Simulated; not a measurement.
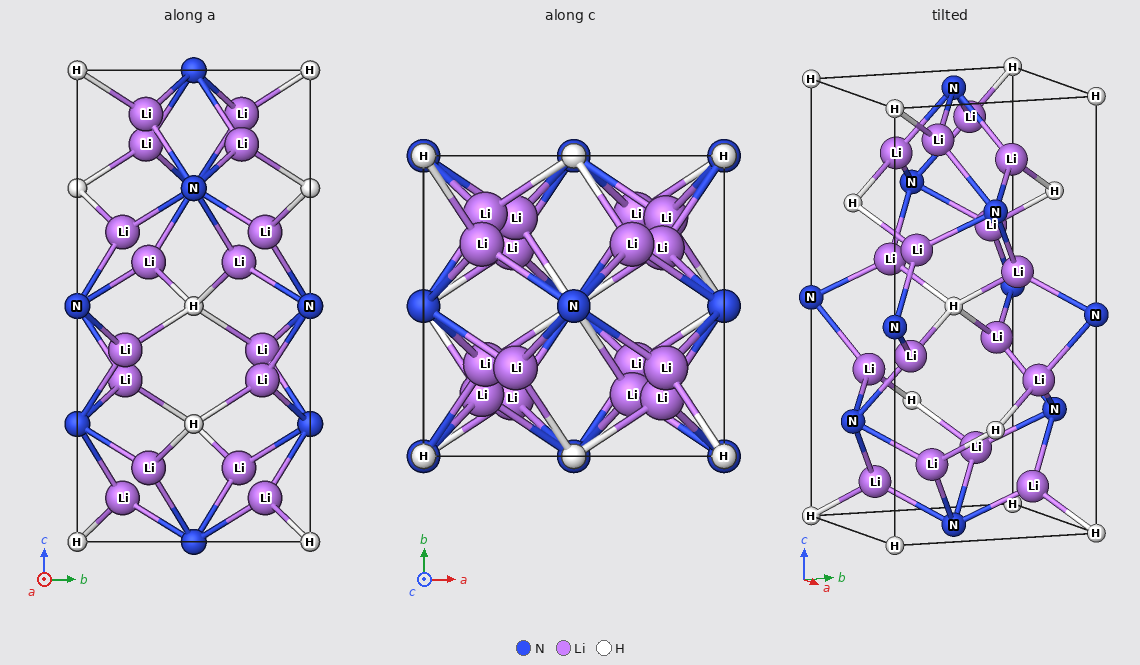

Crystal structure, ball-and-stick style, seen along the a axis, along the c axis and slightly off an axis. The conventional unit cell is drawn as a box.

The composition is Li$_{4}$HN.

> Describe the coordination of H.

Four Li in a distorted tetrahedral arrangement.

> What is the coordination of Li?

Each Li has two N and one H in a distorted trigonal planar arrangement.

> How far does the bonding extend?

The bonds build a three-dimensional framework.

The structure is a measured structure from the Crystallography Open Database, scaled to 98.7 % of the listed volume; no relaxation was done. An electronic-structure calculation with the program was run on it.

Timing: the run behind this (12 atoms in its input) took 1.9 min (wall time) on one thread (processor not recorded). The program was a development build.
